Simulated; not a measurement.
**Run report: BN, phonon calculation**

The run: phonon calculation of BN (P6₃mc, 4 atoms in the cell). Method and program: DFT PBEsol, scalar-relativistic, plane waves, PAW, no spin polarisation.

The structure derives from a Materials Project entry. It belongs to a series of runs on one base structure; here: zone-centre phonons at 18 GPa. Figures and captions count atoms from 1; the log counts them from 0 in places.

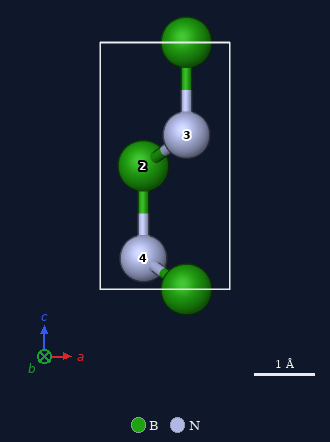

*The structure as given in the input (ball-and-stick view of the cell of the calculation, along the b axis; atoms are numbered from 1 in the order of the input).*

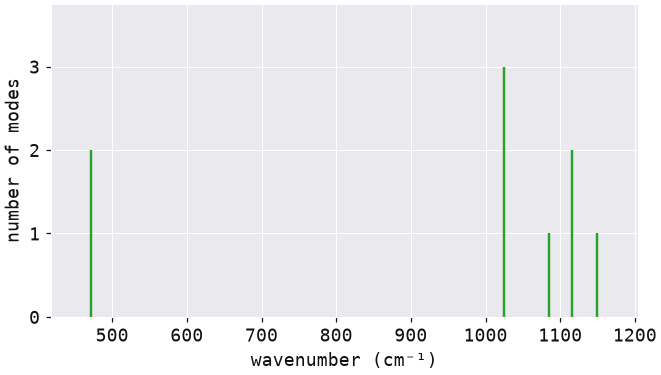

*Optical phonons at the zone centre (no LO–TO term); neighbouring modes closer than 3 cm⁻¹ are counted in one stick.*

9 modes from 472 to 1150 cm⁻¹, none imaginary.

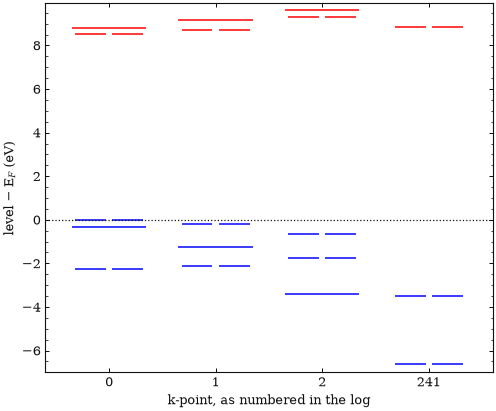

*Kohn–Sham levels near the Fermi level (dotted) at the few k-points that the log prints; levels within 0.02 eV of each other stand side by side.*

Among these points the highest filled and lowest empty levels are 8.51 eV apart; the gap on the full mesh, 4.86 eV, has an edge at a point that isn't printed.

The input and output of the run follow.

### Input
```yaml
crystal:
  lattice:
    - [2.5044166007, 0.0, 0.0]
    - [-1.2522083004, 2.1688883979, 0.0]
    - [0.0, 0.0, 4.1442624951]
  atoms:
    - { symbol: B, position: [0.6666666667, 0.3333333333, 0.9995684048] }
    - { symbol: B, position: [0.3333333333, 0.6666666667, 0.4995684048] }
    - { symbol: "N", position: [0.6666666667, 0.3333333333, 0.6254315952] }
    - { symbol: "N", position: [0.3333333333, 0.6666666667, 0.1254315952] }
basis:
  ecutwfc: 420
kpoints:
  mp_grid: { grid: [12, 12, 6] }
hamiltonian:
  xc: pbesol
scf:
  occupations: { method: fixed }
output:
  eigenvalues: true
phonons:
  method: dfpt
  dielectric: true
  rigid_motions: translations
  eigenvectors: true
```

Launched with:
```bash
dft run input.yaml --threads 1 --pin off --max-ram 3072MiB --backend cpu --events-out ev --progress --plain --runs-dir out
```

### Output
```
Engine: dft, aarch64-unknown-linux-gnu
Pseudopotentials: kind: paw
Pseudopotential: B, paw, valence charge 3, recommended cutoff 420 eV (normal), B.paw
Pseudopotential: N, paw, valence charge 5, recommended cutoff 420 eV (normal), N.paw
Functional definition: PBEsol
  exchange = pbesol_x
  correlation = pbesol_c
Crystal: 4 atoms, lattice volume = 22.511 Å³
Basis set: ecut = 420 eV, 427 PW (Γ), exchange–correlation on 36×36×60 points (8 copies of the dense FFT grid, shifted against one another)
Bands: 12, of which v1, the nominal top of the filled ones, is band 8 counted from 1 (7 counted from 0)
Symmetry: 12 space group operations
k-points: 242 of 864 (irreducible under 2 space group operations, time reversal used)
Non-local potential: B, projectors of the file, l = 0: 2, l = 1: 2, l = 2: 1
Non-local potential: N, projectors of the file, l = 0: 2, l = 1: 2, l = 2: 1
PAW form: soft (Blöchl's): semilocal exchange-correlation on the pseudo side does not see the compensation charge
PAW frozen core: B, regenerated for the run's functional, and the local potential with it (the file was generated under x = pbe(κ = 0.804, μ = 0.2195149727645171), c = pbe(β = 0.06672455060314922))
PAW frozen core: N, regenerated for the run's functional, and the local potential with it (the file was generated under x = pbe(κ = 0.804, μ = 0.2195149727645171), c = pbe(β = 0.06672455060314922))
PAW one-centre angular grid: B, 110 points (default); XC on 64 Gauss nodes
PAW one-centre angular grid: N, 110 points (default); XC on 64 Gauss nodes
Initial density: superposition of atomic densities (neutral atoms: chi_scale 0, normalization atom), corrected by the library's trained network
Initial wavefunctions: pseudopotential atomic-orbital guess
Functional: x = pbesol(κ = 0.804, μ = 0.12345679012345678), c = pbesol(β = 0.046)
SCF iter   1: F=—  HF=-1067.560224 eV  |F-HF|=—  |Δ(HF+E_count)|=         —  Δρ=1.26e-2  dr2=2.63e-2  ethr=1.77e-3  ⟨swp⟩=4.4  Hψ=13717  notcnv=0  defer=444
preconditioner: auto → none  [insulator: Δε(μ)=4.745 eV  Ē_g=18.067 eV  n_scr=2 (ndim 8)  ℏωp=31.3 eV  f_vac=0.000  ε∞_Penn≈4.0]
SCF iter   2: F=—  HF=-1067.551820 eV  |F-HF|=—  |Δ(HF+E_count)|=   8.40e-3  Δρ=3.27e-3  dr2=1.68e-3  ethr=1.64e-4  ⟨swp⟩=2.9  Hψ=7038  notcnv=0  defer=480
SCF iter   3: F=—  HF=-1067.551355 eV  |F-HF|=—  |Δ(HF+E_count)|=   4.65e-4  Δρ=1.07e-3  dr2=1.47e-4  ethr=1.05e-5  ⟨swp⟩=2.1  Hψ=4875  notcnv=0  defer=481
SCF iter   4: F=—  HF=-1067.551341 eV  |F-HF|=—  |Δ(HF+E_count)|=   1.41e-5  Δρ=1.42e-4  dr2=1.27e-6  ethr=9.18e-7  ⟨swp⟩=2.5  Hψ=4919  notcnv=0  defer=469
SCF iter   5: F=—  HF=-1067.551344 eV  |F-HF|=—  |Δ(HF+E_count)|=   2.30e-6  Δρ=8.82e-6  dr2=7.78e-9  ethr=7.95e-9  ⟨swp⟩=2.8  Hψ=4896  notcnv=0
SCF iter   6: F=—  HF=-1067.551344 eV  |F-HF|=—  |Δ(HF+E_count)|=   5.55e-9  Δρ=1.02e-6  dr2=1.10e-10  ethr=4.86e-11  ⟨swp⟩=2.4  Hψ=4926  notcnv=0
SCF iter   7: F=-1067.551344 eV  HF=-1067.551344 eV  |F-HF|=2.27e-13  |Δ(HF+E_count)|=  7.50e-11  Δρ=1.42e-7  dr2=2.25e-12  ethr=1.00e-12  ⟨swp⟩=7.0  Hψ=15834  notcnv=0
SCF 1 converged in 7 iterations: F = -1067.551344 eV  dr2 = 2.25e-12
  greatest PAW one-centre occupation: 0.790 electrons in one spin orbital (limit 2), on the N atom at site 3 (counted from 0), in its partial waves of l = 0
DFPT response loops at Γ: preconditioner auto → none (the input reference at scf.mixing.eps_inf says where Resta's filter doesn't serve); β = 0.50; Broyden in place of MSR1
── the response to a field inside a basis, on 12×12×6 k-points: an SCF that follows is theirs, and a resumed run solves both again ──
Bands: 9, of which v1, the nominal top of the filled ones, is band 8 counted from 1 (7 counted from 0)
k-points: 126 of 864 (irreducible under 4 space group operations, time reversal used)
Initial density: handed on by an earlier stage of this run
Initial wavefunctions: pseudopotential atomic-orbital guess (no wavefunctions were taken with the density)
Eigensolver: Dense (126 Hₖ)
SCF iter   1: F=—  HF=-1067.557793 eV  |F-HF|=—  |Δ(HF+E_count)|=         —  Δρ=7.13e-4  dr2=1.48e-5  ethr=1.00e-1
preconditioner: auto → none  [insulator: Δε(μ)=5.272 eV  Ē_g=15.873 eV  n_scr=2 (ndim 8)  ℏωp=31.3 eV  f_vac=0.000  ε∞_Penn≈4.9]
SCF iter   2: F=—  HF=-1067.557801 eV  |F-HF|=—  |Δ(HF+E_count)|=   8.42e-6  Δρ=3.43e-4  dr2=3.56e-6  ethr=9.23e-8
SCF iter   3: F=—  HF=-1067.557805 eV  |F-HF|=—  |Δ(HF+E_count)|=   3.80e-6  Δρ=9.58e-5  dr2=9.01e-7  ethr=2.22e-8
SCF iter   4: F=-1067.557805 eV  HF=-1067.557805 eV  |F-HF|=1.35e-9  |Δ(HF+E_count)|=   1.38e-7  Δρ=8.98e-6  dr2=5.23e-9  ethr=5.63e-9
SCF 1 converged in 4 iterations: F = -1067.557805 eV  dr2 = 5.23e-9
DFPT response loops at Γ: mixed as the last ones told, above
SCF converged after 7 iterations
Free energy (F): -1067.551344 eV
Harris-Foulkes:  -1067.551344 eV  (|F-HF|=2.27e-13)
Internal energy: -1067.551344 eV  (E = F + TS)
E sigma→0 (E₀):  -1067.551344 eV
Fermi energy:    12.108993 eV
--- Per-component energies (eV) ---
  E_band       = 60.547295
  E_kinetic    = 375.965862
  E_local      = -341.228607  (includes V_loc(G=0)·N_el)
  E_nonlocal   = 114.380512
  E_hartree    = 95.291198
  E_xc         = -186.871684
  E_vxc        = -233.361616  (∫ρ·V_xc dr)
  E_paw        = -397.691564  (= ΣΔE_a)
  E_vpaw       = -45.791440  (= ΣTr[D̂ρ^β])
  E_aug_tail   = 0.000195  (compensation charges beyond the density's cutoff)
  E_ewald      = -727.482875
  E_core_change = 0.085620  (= ΣΔE_core)
  E_smearing   = -0.000000  (= −TS)
  E_closure    = 0.000000  (closes the sum)
  Σ components = -1067.551344   (vs F -1067.551344, Δ=0.00e0)
--- Band table (eV; the first three rows and the last of 242) ---
  k-point 0: bands = ["-8.9049", "-4.4729", "0.6112", "9.8627", "9.8627", "11.7869", "12.1090", "12.1090", "20.6140", "20.6140", "20.9164", "22.1763"]
  k-point 1: bands = ["-8.7313", "-5.1040", "1.5480", "9.9865", "9.9865", "10.8588", "11.9215", "11.9215", "20.8208", "20.8208", "21.2762", "22.1521"]
  k-point 2: bands = ["-8.2164", "-6.2820", "3.6207", "8.6936", "10.3388", "10.3388", "11.4438", "11.4438", "21.3958", "21.3958", "21.7557", "22.0853"]
  k-point 241: bands = ["-3.9406", "-3.9406", "3.1749", "3.1749", "5.4813", "5.4813", "8.6317", "8.6317", "20.9669", "20.9669", "23.5487", "23.5487"]
--- Phonons (Γ-DFPT): 4 representative perturbations + reference, on 242 of 864 k-points (Σ response iterations 12) ---
  k mesh reduced under 2 symmetry operations, with k and −k counted as one. Each operation leaves every solved perturbation unchanged. A smaller set is not considered because the run solves the response to a homogeneous field
  ASR residual: 3.388e-5 → 0.000e0 eV/Å²; symmetrization residual: 7.391e-5 eV/Å²
  ASR residual per site (eV/Å²): 3.39e-5 3.39e-5 1.37e-6 1.37e-6
  Γ frequencies (cm⁻¹): 0.00 0.00 0.00 472.01 472.01 1023.90 1023.90 1026.43 1085.64 1115.40 1115.40 1149.61
  ε∞ (high-frequency dielectric tensor):
        4.554165     0.000000     0.000000
        0.000000     4.554165     0.000000
        0.000000     0.000000     4.708322
  ε⁰ (static dielectric tensor: ions relaxed, cell fixed):
        6.455255     0.000000     0.000000
        0.000000     6.455255     0.000000
        0.000000     0.000000     6.933710
  ε⁰ − ε∞ (ionic part):
        1.901089     0.000000     0.000000
        0.000000     1.901089     0.000000
        0.000000     0.000000     2.225388
  softest optical mode at Γ: 472.01 cm⁻¹; the repairs (sum rule, projections) moved no ω² at Γ by more than (4.81 cm⁻¹)²
  Born effective charges Z* (e; rows j = field, columns β = displacement):
    site 0:
         1.81681    0.00000    0.00000
         0.00000    1.81681   -0.00000
        -0.00000   -0.00000    1.91324
    site 1:
         1.81681    0.00000   -0.00000
         0.00000    1.81681   -0.00000
        -0.00000    0.00000    1.91324
    site 2:
        -1.81681   -0.00000    0.00000
        -0.00000   -1.81681    0.00000
         0.00000   -0.00000   -1.91324
    site 3:
        -1.81681   -0.00000   -0.00000
        -0.00000   -1.81681    0.00000
         0.00000    0.00000   -1.91324
  Z* charge neutrality: 1.244e-3 e pre-enforcement
  solved inside a basis spanned on kpoints, on 12×12×6 k-points, its susceptibility summed on 16×16×8: ε∞ is read to err by 1.2e-2, Z* by 6.9e-3 e (field_mesh: kpoints solves on kpoints); Z* is corrected for what the basis lacks
  optical modes at Γ without the LO–TO term, one row a degenerate level:
      ω (cm⁻¹)  modes    IR ((D/Å)²/amu)
        472.01      2             0.0000
       1023.90      2             0.0000
       1026.43      1             0.0000
       1085.64      1            27.6827
       1115.40      2            49.9254
       1149.61      1             0.0000
  optical modes at Γ + LO–TO along q̂ = [1.0000, 0.0000, 0.0000]:
      ω (cm⁻¹)  modes    IR ((D/Å)²/amu)
        472.01      2             0.0000
       1023.90      2             0.0000
       1026.43      1             0.0000
       1085.64      1            27.6827
       1115.40      1            24.9627
       1149.61      1             0.0000
       1327.95      1            24.9627
  optical modes at Γ + LO–TO along q̂ = [0.0000, 1.0000, 0.0000]:
      ω (cm⁻¹)  modes    IR ((D/Å)²/amu)
        472.01      2             0.0000
       1023.90      2             0.0000
       1026.43      1             0.0000
       1085.64      1            27.6827
       1115.40      1            24.9627
       1149.61      1             0.0000
       1327.95      1            24.9627
  optical modes at Γ + LO–TO along q̂ = [0.0000, 0.0000, 1.0000]:
      ω (cm⁻¹)  modes    IR ((D/Å)²/amu)
        472.01      2             0.0000
       1023.90      2             0.0000
       1026.43      1             0.0000
       1115.40      2            49.9254
       1149.61      1             0.0000
       1317.45      1            27.6827
```

### Results in brief

- outcome: converged
- space group (tolerance 0.01 Å): P6₃mc (186)
- electrons treated: 16
- free energy: −1067.5513 eV
- Fermi energy: 12.109 eV
- gap on the k-point mesh: 4.86 eV
- ε∞ (xx, yy, zz): 4.55, 4.55, 4.71
- Born charges (mean of the diagonal): B1, B2 (1.85 e); N3, N4 (−1.85 e)
- hardware: 1 thread of Arm Neoverse V2, 24 GiB of memory available, shared host
- wall time: 73 s
- peak memory: 0.58 GiB
